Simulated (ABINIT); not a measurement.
# Geometry relaxation of ZrB

- system: ZrB (Immm, 2 atoms in the cell)
- method: Kohn-Sham DFT of a periodic cell, PBE, JTH PAW PBE v2.0, no spin polarisation (ABINIT 10.8.3)

The structure derives from an entry of the Crystallography Open Database. The geometry was changed: shear strain of -4 %.

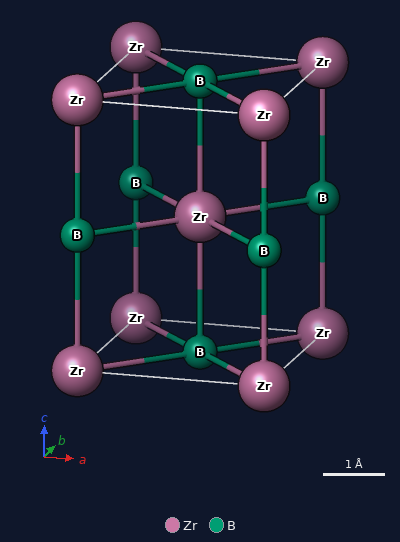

The input geometry (ball-and-stick view of the cell 2 times as large as that of the calculation, set on its symmetry axes, seen slightly off an axis). An atom can appear more than once, as a periodic image. Near neighbours in the periodic cell (some may lie outside the picture): Zr has 6 B at 2.33 Å; B has 6 Zr at 2.33 Å.

**Input file**
```
# Pseudopotentials
pp_dirpath "./"
pseudos "Zr.GGA_PBE-JTH.xml, B.GGA_PBE-JTH.xml"

# Structure
acell 3*1.0 Angstrom
rprim
    -0.0465000000     2.3250000000     2.3250000000
     2.3250000000    -0.0465000000     2.3250000000
     2.2785000000     2.2785000000     0.0000000000
ntypat 2
znucl 40 5
natom 2
typat 1 2
xred
     0.0000000000     0.0000000000     0.0000000000
     0.5000000000     0.5000000000     0.5000000000
chkprim 0
chksymtnons 0
tolsym 1.0e-6

# Plane-wave basis
ecut 17.0
pawecutdg 34.0
pawxcdev 0

# k points
kptopt 1
ngkpt 8 8 8
nshiftk 1
shiftk 0.0 0.0 0.0

# Exchange and correlation
ixc 11

# Bands and occupations
nband 12
occopt 3
tsmear 0.00183747

# SCF cycle
nstep 100
tolvrs 1.0e-9

# Output
iomode 3
prtwf 0
prtden 0
prteig 0
prtebands 0

# Relaxation
ionmov 2
ntime 60
tolmxf 0.0002
```

Hardware: 1 thread of Arm Neoverse V1, 24 GiB of memory available, shared host.

Run as:
```bash
abinit run.abi > log 2>&1
```

**Output**
```
.Version 10.8.3 of ABINIT
 Symmetries : space group Im m m (# 71); Bravais oI (body-center ortho.)
================================================================================
 Values of the parameters that define the memory need of the present run
     intxc =       0    ionmov =       2      iscf =      17    lmnmax =      18
     lnmax =       6     mgfft =      24  mpssoang =       3    mqgrid =    3001
     natom =       2  nloc_mem =       2    nspden =       1   nspinor =       1
    nsppol =       1      nsym =       8    n1xccc =       1    ntypat =       2
    occopt =       3   xclevel =       2
       mpw =         578          nfft =       13824          nkpt =          95
 PAW method is used; the additional fine FFT grid is defined by:
   mgfftf=        36    nfftf =     46656
================================================================================
================================================================================

--------------------------------------------------------------------------------
------------- Echo of variables that govern the present computation ------------
--------------------------------------------------------------------------------
 -outvars: echo values of preprocessed input variables --------
            acell      1.8897261259E+00  1.8897261259E+00  1.8897261259E+00 Bohr
              amu      9.12240000E+01  1.08110000E+01
          chkprim           0
      chksymtnons           0
             ecut      1.70000000E+01 Hartree
           ionmov           2
                       outvar_i_n : Printing only first  50 k-points.
              ixc          11
                       outvar_i_n : Printing only first  50 k-points.
         kptrlatt        8    0    0      0    8    0      0    0    8
          kptrlen      4.87138983E+01
            natom           2
            nband          12
            ngfft          24      24      24
          ngfftdg          36      36      36
             nkpt          95
            nstep         100
             nsym           8
            ntime          60
           ntypat           2
                       prtocc : prtvol=0, do not print more k-points.
           occopt           3
        pawecutdg      3.40000000E+01 Hartree
         pawxcdev           0
           prtden           0
        prtebands           0
           prteig           0
            prtwf           0
            rprim     -4.6500000000E-02  2.3250000000E+00  2.3250000000E+00
                       2.3250000000E+00 -4.6500000000E-02  2.3250000000E+00
                       2.2785000000E+00  2.2785000000E+00  0.0000000000E+00
          spgroup          71
           tolmxf      2.00000000E-04
           tolsym      1.00000000E-06
           tolvrs      1.00000000E-09
           tsmear      1.83747000E-03 Hartree
            typat      1  2
           useylm           1
                       outvars : Printing only first  50 k-points.
           xangst      0.0000000000E+00  0.0000000000E+00  0.0000000000E+00
                       2.2785000000E+00  2.2785000000E+00  2.3250000000E+00
            xcart      0.0000000000E+00  0.0000000000E+00  0.0000000000E+00
                       4.3057409779E+00  4.3057409779E+00  4.3936132427E+00
             xred      0.0000000000E+00  0.0000000000E+00  0.0000000000E+00
                       5.0000000000E-01  5.0000000000E-01  5.0000000000E-01
            znucl       40.00000    5.00000

================================================================================

 chkinp: Checking input parameters for consistency.

================================================================================
== DATASET  1 ==================================================================

--- !DatasetInfo
iteration_state: {dtset: 1, }
dimensions: {natom: 2, nkpt: 95, mband: 12, nsppol: 1, nspinor: 1, nspden: 1, mpw: 578, }
cutoff_energies: {ecut:  17.0, pawecutdg:  34.0, }
electrons: {nelect:   1.50000000E+01, charge:   0.00000000E+00, occopt:   3.00000000E+00, tsmear:   1.83747000E-03, }
meta: {optdriver: 0, ionmov: 2, optcell: 0, iscf: 17, paral_kgb: 0, }
...

 Exchange-correlation functional for the present dataset will be:
  GGA: Perdew-Burke-Ernzerhof functional - ixc=11
  J.P.Perdew, K.Burke, M.Ernzerhof, PRL 77, 3865 (1996)

 Real(R)+Recip(G) space primitive vectors, cartesian coordinates (Bohr,Bohr^-1):
 R(1)= -0.0878723  4.3936132  4.3936132  G(1)= -0.1115701  0.1115701  0.1138016
 R(2)=  4.3936132 -0.0878723  4.3936132  G(2)=  0.1115701 -0.1115701  0.1138016
 R(3)=  4.3057410  4.3057410  0.0000000  G(3)=  0.1161240  0.1161240 -0.1138016
 Unit cell volume ucvol=  1.6955934E+02 bohr^3
 Angles (23,13,12)=  6.06626385E+01  6.06626385E+01  6.13208665E+01 degrees

 Coarse grid specifications (used for wave-functions):

 getcut: wavevector=  0.0000  0.0000  0.0000  ngfft=  24  24  24
         ecut(hartree)=     17.000   => boxcut(ratio)=   2.08169

 Fine grid specifications (used for densities):

 getcut: wavevector=  0.0000  0.0000  0.0000  ngfft=  36  36  36
         ecut(hartree)=     34.000   => boxcut(ratio)=   2.20796

 getcut : COMMENT -
  Note that boxcut > 2.2 ; recall that boxcut=Gcut(box)/Gcut(sphere) = 2
  is sufficient for exact treatment of convolution.
  Such a large boxcut is a waste : you could raise ecut
  e.g. ecut=   41.438286 Hartrees makes boxcut=2

--- Pseudopotential description ------------------------------------------------
- pspini: atom type   1  psp file is ./Zr.GGA_PBE-JTH.xml
 Pseudopotential format is: paw10
 basis_size (lnmax)=  6 (lmn_size= 18), orbitals=   0   0   1   1   2   2
 Spheres core radius: rc_sph= 2.22030268
 Shapefunction is BESSEL type: shapef(r,l)=aa(1,l)*jl(q(1,l)*r)+aa(2,l)*jl(q(2,l)*r)
 Radius for shape functions =  2.22030268
 Compensation charge density is not taken into account in XC energy/potential

- pspini: atom type   2  psp file is ./B.GGA_PBE-JTH.xml
 Pseudopotential format is: paw10
 basis_size (lnmax)=  4 (lmn_size=  8), orbitals=   0   0   1   1
 Spheres core radius: rc_sph= 1.70616958
 Shapefunction is SIN type: shapef(r)=[sin(pi*r/rshp)/(pi*r/rshp)]**2
 Radius for shape functions =  1.40269776
 Compensation charge density is not taken into account in XC energy/potential

   2.96918609E+02                                ecore*ucvol(ha*bohr**3)
--------------------------------------------------------------------------------

================================================================================

=== [ionmov= 2] Broyden-Fletcher-Goldfarb-Shanno method (forces)
================================================================================

--- Iteration: ( 1/60) Internal Cycle: (1/1)
--------------------------------------------------------------------------------

---SELF-CONSISTENT-FIELD CONVERGENCE--------------------------------------------

--- !BeginCycle
iteration_state: {dtset: 1, itime: 1, icycle: 1, }
solver: {iscf: 17, nstep: 100, nline: 4, wfoptalg: 10, }
tolerances: {tolvrs: 1.00E-09, }
...

     iter   Etot(hartree)      deltaE(h)  residm     nres2
 ETOT  1  -50.346809857787    -5.035E+01 4.128E-01 1.343E+01
 ETOT  2  -50.385181228937    -3.837E-02 7.002E-02 9.896E-01
 ETOT  3  -50.384904603732     2.766E-04 6.731E-03 1.651E-01
 ETOT  4  -50.384980544047    -7.594E-05 5.031E-04 1.936E-03
 ETOT  5  -50.384983155925    -2.612E-06 2.677E-04 1.651E-04
 ETOT  6  -50.384983478440    -3.225E-07 6.702E-04 3.584E-06
 ETOT  7  -50.384983467628     1.081E-08 1.538E-04 6.686E-08
 ETOT  8  -50.384983467763    -1.354E-10 3.100E-04 1.607E-08
 ETOT  9  -50.384983467750     1.255E-11 7.370E-05 1.064E-09
 ETOT 10  -50.384983467750     7.816E-13 9.326E-05 1.340E-11

 At SCF step   10       nres2   =  1.34E-11 < tolvrs=  1.00E-09 =>converged.

 Cartesian components of stress tensor (hartree/bohr^3)
  sigma(1 1)= -1.18335615E-03  sigma(3 2)=  0.00000000E+00
  sigma(2 2)= -1.18335615E-03  sigma(3 1)=  0.00000000E+00
  sigma(3 3)= -1.19380031E-03  sigma(2 1)= -6.54960660E-05

--- !ResultsGS
iteration_state: {dtset: 1, itime: 1, icycle: 1, }
comment   : Summary of ground state results
lattice_vectors:
- [ -0.0878723,   4.3936132,   4.3936132, ]
- [  4.3936132,  -0.0878723,   4.3936132, ]
- [  4.3057410,   4.3057410,   0.0000000, ]
lattice_lengths: [   6.21413,    6.21413,    6.08924, ]
lattice_angles: [ 60.663,  60.663,  61.321, ] # degrees, (23, 13, 12)
lattice_volume:   1.6955934E+02
convergence: {deltae:  7.816E-13, res2:  1.340E-11, residm:  9.326E-05, diffor: null, }
etotal    :  -5.03849835E+01
entropy   :   0.00000000E+00
fermie    :   4.14452381E-01
cartesian_stress_tensor: # hartree/bohr^3
- [ -1.18335615E-03,  -6.54960660E-05,   0.00000000E+00, ]
- [ -6.54960660E-05,  -1.18335615E-03,   0.00000000E+00, ]
- [  0.00000000E+00,   0.00000000E+00,  -1.19380031E-03, ]
pressure_GPa:   3.4918E+01
xred      :
- [  0.0000E+00,   0.0000E+00,   0.0000E+00, Zr]
- [  5.0000E-01,   5.0000E-01,   5.0000E-01,  B]
cartesian_forces: # hartree/bohr
- [ -0.00000000E+00,  -0.00000000E+00,  -0.00000000E+00, ]
- [ -0.00000000E+00,  -0.00000000E+00,  -0.00000000E+00, ]
force_length_stats: {min:   0.00000000E+00, max:   0.00000000E+00, mean:   0.00000000E+00, }
...

 Integrated electronic density in atomic spheres:
 ------------------------------------------------
 Atom  Sphere_radius  Integrated_density
    1        2.22030          9.19476632
    2        1.70617          1.80959802

---OUTPUT-----------------------------------------------------------------------

 Cartesian coordinates (xcart) [bohr]
  0.00000000000000E+00  0.00000000000000E+00  0.00000000000000E+00
  4.30574097788088E+00  4.30574097788088E+00  4.39361324273559E+00
 Reduced coordinates (xred)
  0.00000000000000E+00  0.00000000000000E+00  0.00000000000000E+00
  5.00000000000000E-01  5.00000000000000E-01  5.00000000000000E-01
 Cartesian forces (fcart) [Ha/bohr]; max,rms= 0.00000E+00 0.00000E+00 (free atoms)
 -0.00000000000000E+00 -0.00000000000000E+00 -0.00000000000000E+00
 -0.00000000000000E+00 -0.00000000000000E+00 -0.00000000000000E+00
 Gradient of E wrt nuclear positions in reduced coordinates (gred)
 -0.00000000000000E+00 -0.00000000000000E+00  0.00000000000000E+00
 -0.00000000000000E+00 -0.00000000000000E+00  0.00000000000000E+00
 Total energy (etotal) [Ha]= -5.03849834677497E+01

 At Broyd/MD step   1, gradients are converged :
  max grad (force/stress) = 0.0000E+00 < tolmxf= 2.0000E-04 ha/bohr (free atoms)

================================================================================

 ----iterations are completed or convergence reached----

 Mean square residual over all n,k,spin=   24.084E-08; max=  93.257E-06
 reduced coordinates (array xred) for    2 atoms
       0.000000000000      0.000000000000      0.000000000000
       0.500000000000      0.500000000000      0.500000000000
 rms dE/dt=  0.0000E+00; max dE/dt=  0.0000E+00; dE/dt below (all hartree)
    1       0.000000000000      0.000000000000      0.000000000000
    2       0.000000000000      0.000000000000      0.000000000000

 cartesian coordinates (angstrom) at end:
    1      0.00000000000000     0.00000000000000     0.00000000000000
    2      2.27850000000000     2.27850000000000     2.32500000000000

 cartesian forces (hartree/bohr) at end:
    1     -0.00000000000000    -0.00000000000000    -0.00000000000000
    2     -0.00000000000000    -0.00000000000000    -0.00000000000000
 frms,max,avg= 0.0000000E+00 0.0000000E+00   0.000E+00  0.000E+00  0.000E+00 h/b

 cartesian forces (eV/Angstrom) at end:
    1     -0.00000000000000    -0.00000000000000    -0.00000000000000
    2     -0.00000000000000    -0.00000000000000    -0.00000000000000
 frms,max,avg= 0.0000000E+00 0.0000000E+00   0.000E+00  0.000E+00  0.000E+00 e/A
 length scales=  1.889726125908  1.889726125908  1.889726125908 bohr
              =  1.000000000000  1.000000000000  1.000000000000 angstroms
 Fermi (or HOMO) energy (hartree) =   0.41445   Average Vxc (hartree)=  -0.45090
 Eigenvalues (hartree) for nkpt=  95  k points:
 kpt#   1, nband= 12, wtk=  0.00195, kpt=  0.0000  0.0000  0.0000 (reduced coord)
  -1.30607   -0.48926   -0.48801   -0.48668    0.10721    0.47407    0.48302    0.49468
   0.54845    0.55017    0.55033    0.55351
      occupation numbers for kpt#   1
   2.00000    2.00000    2.00000    2.00000    2.00000    0.00000    0.00000    0.00000
   0.00000    0.00000    0.00000    0.00000
 prteigrs : prtvol=0 or 1, do not print more k-points.

--- !EnergyTerms
iteration_state     : {dtset: 1, itime: 1, icycle: 1, }
comment             : Components of total free energy in Hartree
kinetic             :  1.40861827389586E+01
hartree             :  6.92510502659977E+00
xc                  : -8.00535337731896E+00
Ewald energy        : -4.43840277364007E+01
psp_core            :  1.75111916304497E+00
local_psp           : -3.21085042319421E+01
PAW spherical_terms :  1.13508758384637E+01
internal            : -5.03846025785948E+01
'-kT*entropy'       : -3.79198116789738E-04
total_energy        : -5.03849817767116E+01
total_energy_eV     : -1.37104520012281E+03
...

--- !EnergyTermsDC
iteration_state     : {dtset: 1, itime: 1, icycle: 1, }
comment             : '"Double-counting" decomposition of free energy'
band_energy         : -3.37008927594969E+00
Ewald energy        : -4.43840277364007E+01
psp_core            :  1.75111916304497E+00
xc_dc               : -5.70311753578056E+00
PAW spherical_terms :  1.32151111545304E+00
internal            : -5.03846042696329E+01
'-kT*entropy'       : -3.79198116789738E-04
total_energy_dc     : -5.03849834677497E+01
total_energy_dc_eV  : -1.37104524613830E+03
...

--- !EnergyTermsWithPAWCore
iteration_state     : {dtset: 1, itime: 1, icycle: 1, }
comment             : 'Components of total free energy, including PAW core contributions'
Total energy        : -3.62366133326795E+03
Total energy DC     : -3.62366133495899E+03
Total energy (eV)   : -9.86048481641806E+04
Total energy DC (eV): -9.86048482101961E+04
...

 Cartesian components of stress tensor (hartree/bohr^3)
  sigma(1 1)= -1.18335615E-03  sigma(3 2)=  0.00000000E+00
  sigma(2 2)= -1.18335615E-03  sigma(3 1)=  0.00000000E+00
  sigma(3 3)= -1.19380031E-03  sigma(2 1)= -6.54960660E-05

-Cartesian components of stress tensor (GPa)         [Pressure=  3.4918E+01 GPa]
- sigma(1 1)= -3.48155398E+01  sigma(3 2)=  0.00000000E+00
- sigma(2 2)= -3.48155398E+01  sigma(3 1)=  0.00000000E+00
- sigma(3 3)= -3.51228178E+01  sigma(2 1)= -1.92696079E+00

== END DATASET(S) ==============================================================
================================================================================

 -outvars: echo values of variables after computation  --------
            acell      1.8897261259E+00  1.8897261259E+00  1.8897261259E+00 Bohr
           etotal     -5.0384983468E+01
            fcart     -0.0000000000E+00 -0.0000000000E+00 -0.0000000000E+00
                      -0.0000000000E+00 -0.0000000000E+00 -0.0000000000E+00
            rprim     -4.6500000000E-02  2.3250000000E+00  2.3250000000E+00
                       2.3250000000E+00 -4.6500000000E-02  2.3250000000E+00
                       2.2785000000E+00  2.2785000000E+00  0.0000000000E+00
           strten     -1.1833561460E-03 -1.1833561460E-03 -1.1938003140E-03
                       0.0000000000E+00  0.0000000000E+00 -6.5496065998E-05
           xangst      0.0000000000E+00  0.0000000000E+00  0.0000000000E+00
                       2.2785000000E+00  2.2785000000E+00  2.3250000000E+00
             xred      0.0000000000E+00  0.0000000000E+00  0.0000000000E+00
                       5.0000000000E-01  5.0000000000E-01  5.0000000000E-01
 Calculation completed.
```

**Key numbers**

- outcome: converged
- space group (tolerance 0.01 Å): Immm (71)
- electrons treated: 15
- free energy: −1371.0452 eV
- Fermi energy: 11.278 eV
- gap on the k-point mesh: none (metallic)
- pressure: 34.92 GPa
- final volume: 25.13 Å³
- largest force (length of the vector): under 0.001 eV/Å
- wall time: 20 s
- peak memory: 0.11 GiB

The cell is under a pressure of 35 GPa at this level, so it is not at its volume of zero pressure.
